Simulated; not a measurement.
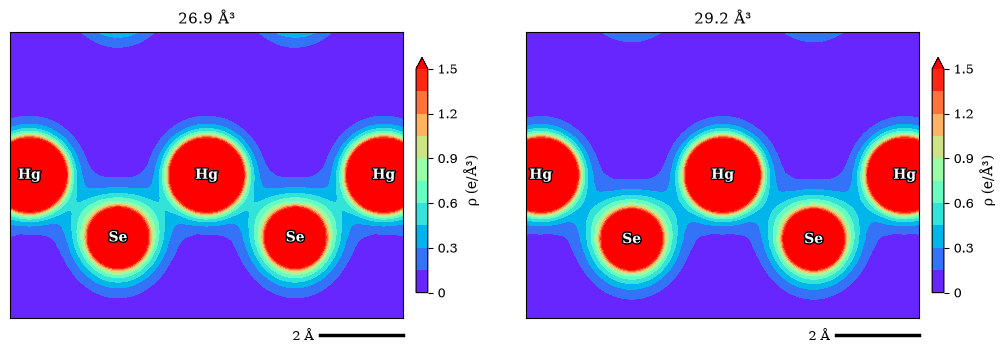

HgSe. The valence electron density of cells scaled evenly to different volumes (given per atom above each panel), on the (11̄0) plane of each (indices in the axes of the cell below), at one length scale and on one colour scale.

These are results of Kohn-Sham DFT of a periodic cell, PBE, built-in PAW small core, not measurements.

In a PAW calculation such maps are meaningful between the atoms, not at the nuclei.

The largest cell:

```
CELL_PARAMETERS angstrom
0.00000 3.07899 3.07899
3.07899 0.00000 3.07899
3.07899 3.07899 0.00000
ATOMIC_POSITIONS crystal
Hg 0.00000 0.00000 0.00000
Se 0.75000 0.75000 0.75000
```

| volume (Å³/atom) | Hg–Se contact in the plane (Å) | ρ at its midpoint (e/Å³) | pressure (GPa) | 
| --- | --- | --- | --- |
| 26.94 | 2.596 | 0.457 | 7.6 | 
| 28.07 | 2.632 | ? | ? | 
| 29.19 | 2.666 | 0.404 | 2.4 | 

**Estimate the missing row, and compare with the calculation.**

Over the known rows ln ρ falls by 1.76 per Å of Hg–Se distance (the line through the two), which gives 0.429 e/Å³ at 2.632 Å; the calculation gives 0.428 e/Å³. For the pressure, a straight line in volume between the neighbouring rows gives 5.0 GPa; the calculation gives 4.7.

Run times: 3 timed runs behind this (PBE single point; inputs of 2 atoms) needed 1.7 to 1.9 s of wall time each, on 2 threads of Arm Neoverse V2. Launch command: `dft run input.yaml --threads 2 --pin off --max-ram 5120MiB --backend cpu --events-out ev --progress --plain --runs-dir out`. The hosts were shared, so the times are rough. The program was a development build.
